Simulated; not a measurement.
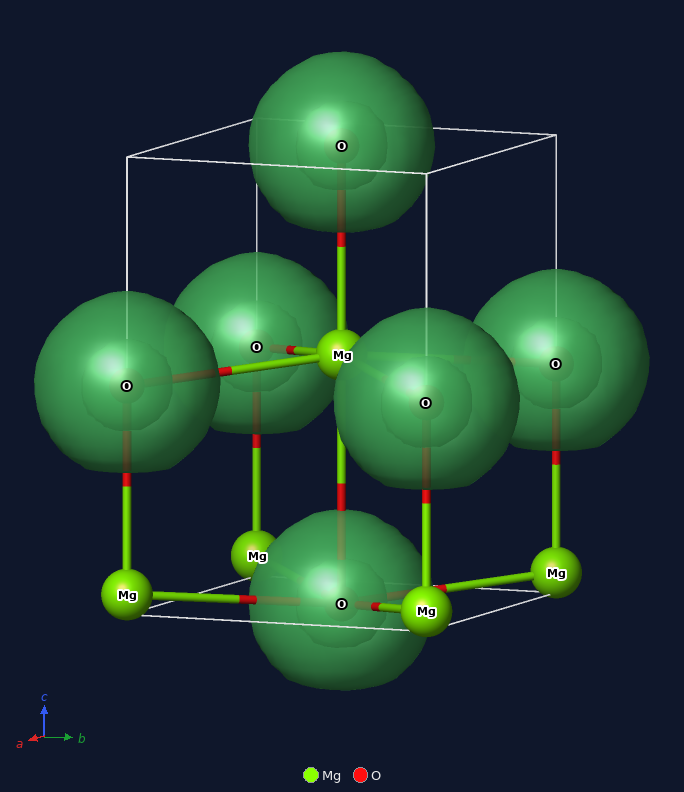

*MgO. Isosurface of the ELF at 0.75 (green), seen slightly off an axis. Core shells and regions of very low density are left out. Sticks mark near contacts.*

Space group I4mm; changed on purpose from its base cell (all Mg atoms moved +0.188 Å, as atom 1 towards its neighbour atom 2 (O) at 2.135 A); not relaxed (largest force 1.0 eV/Å); computed pressure about −3 GPa in this cell.

Theory: DFT PBEsol, scalar-relativistic, plane waves, PAW.

```
CELL_PARAMETERS angstrom
2.13515 2.13515 0.00000
2.13515 -2.13515 0.00000
0.00000 0.00000 -4.27030
ATOMIC_POSITIONS crystal
Mg 0.50000 0.50000 0.54391
Mg 0.00000 0.00000 0.04391
O 0.00000 0.00000 0.50000
O 0.50000 0.50000 0.00000
```

Q: Where are the electrons localised?

A: The ELF exceeds this value in two regions wrapped around O (the valence shell of each), counted in one cell of 4 atoms. Any copies at cell faces, edges or corners count once.

Values along some short contacts:
Mg–O (1.95 Å): the ELF peaks at about 0.85 in the valence shell of O, 0.7 Å from its nucleus, and is about 0.35 at the midpoint: a closed-shell, largely ionic contact. Mg–O (2.14 Å): the ELF peaks at about 0.85 in the valence shell of O, 0.6 Å from its nucleus, and is about 0.35 at the midpoint; a closed-shell, largely ionic contact.

Q: Does the calculation give a band gap?

A: It is gapped, with a Kohn–Sham gap of 4.2 eV on the k-point mesh (the band edges may lie off the mesh, which would make the gap smaller).

Cost: the PBEsol single point behind this (2 atoms in its input) needed 3.9 s on one thread of Arm Neoverse V1, with a peak memory of 0.28 GiB. The command was `dft run input.yaml --threads 1 --pin off --max-ram 2560MiB --backend cpu --events-out ev --progress --plain --runs-dir out`. The host was shared, so the time is rough. The program was a development build.
